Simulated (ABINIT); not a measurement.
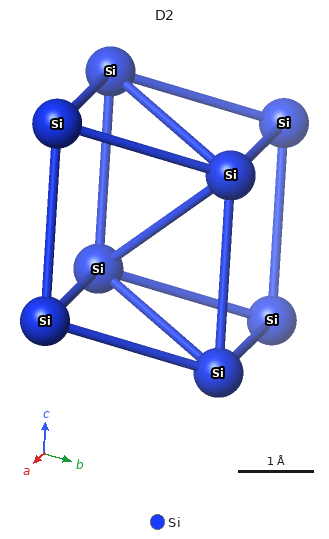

Crystalline Si (set up in I4/mmm), relaxed (cell and atoms) with several dispersion corrections. The picture shows the result with D2. A ball-and-stick model of the cell of the calculation, seen slightly off an axis.

Computed with ABINIT 10.8.3: PBE, JTH PAW PBE v2.0. (plane-wave cutoff 408.2 eV; k-point mesh 13 × 13 × 13; occupations fermi-dirac; smearing width 0.05 eV; no spin polarisation)

```json
{"dispersion correction": "D2", "volume (Å³/atom)": "14.103", "a (Å)": "2.674"}
{"dispersion correction": "D3(BJ)", "volume (Å³/atom)": "?", "a (Å)": "?"}
{"dispersion correction": "D3", "volume (Å³/atom)": "14.166", "a (Å)": "2.675"}
{"dispersion correction": "none", "volume (Å³/atom)": "14.530", "a (Å)": "2.697"}
```

Q: Fill in the missing row.

A: With D3(BJ) the volume is the smallest of the series, below D2 (14.103). The calculation gives 13.787 Å³/atom (a = 2.651 Å). In order of volume: D3(BJ) < D2 < D3 < none; the spread is 5.4 %.

Whether another phase lies lower wasn't checked.

Wall time of the runs: PBE cell relaxation, 48 s; PBE+D3(BJ) cell relaxation, 61 s; PBE+D3 cell relaxation, 1.9 min; PBE+D2 cell relaxation, 3.7 min. They ran on one thread of Arm Neoverse V1. Launch command: `abinit run.abi > log 2>&1`. Each time covers all that its run computed. The hosts were shared with other jobs, which can slow a run.
